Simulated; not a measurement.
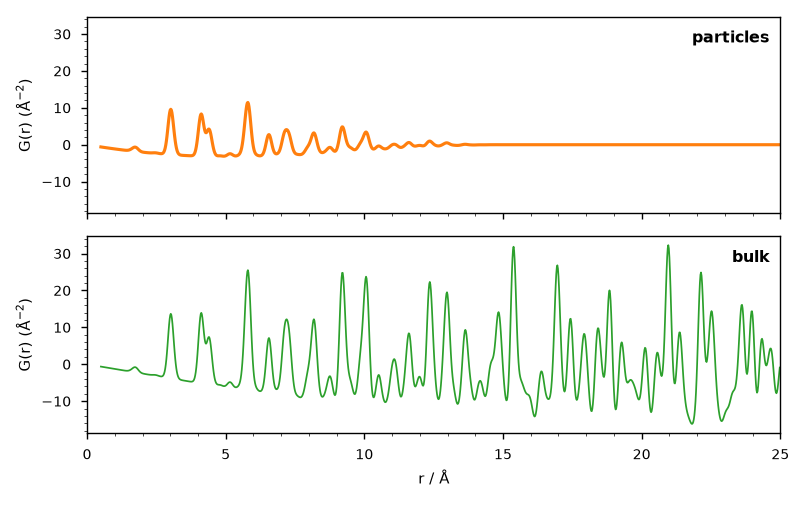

The curve is a calculated X-ray PDF: distances of the static structure, each pair weighted by the product of the atomic numbers (X-ray weights at Q = 0), broadened by Gaussians with σ = 0.10 Å, for spherical particles of CeB6 with the bulk structure: the bulk G(r) is multiplied by the envelope of a sphere of diameter D, 1 − 3r/2D + r³/2D³, with no surface relaxation. The number density is 0.101 atoms per Å³. Basis of the simulation: coordinates from a relaxation with DFT, PAW plane waves, r2scan.

Question: Estimate the particle diameter.

Answer: About 15 Å (1.5 nm): the signal is half of the bulk amplitude at r ≈ 5.2 Å and vanishes at r = D, fading from view somewhat earlier.

Question: Roughly how many atoms does one particle hold?

Answer: About 180 (number density 0.101 Å⁻³ times πD³/6).

Time and hardware: the run behind this (7 atoms in its input) took 66 s (wall time) on 2 threads (processor not recorded). The program was a development build.
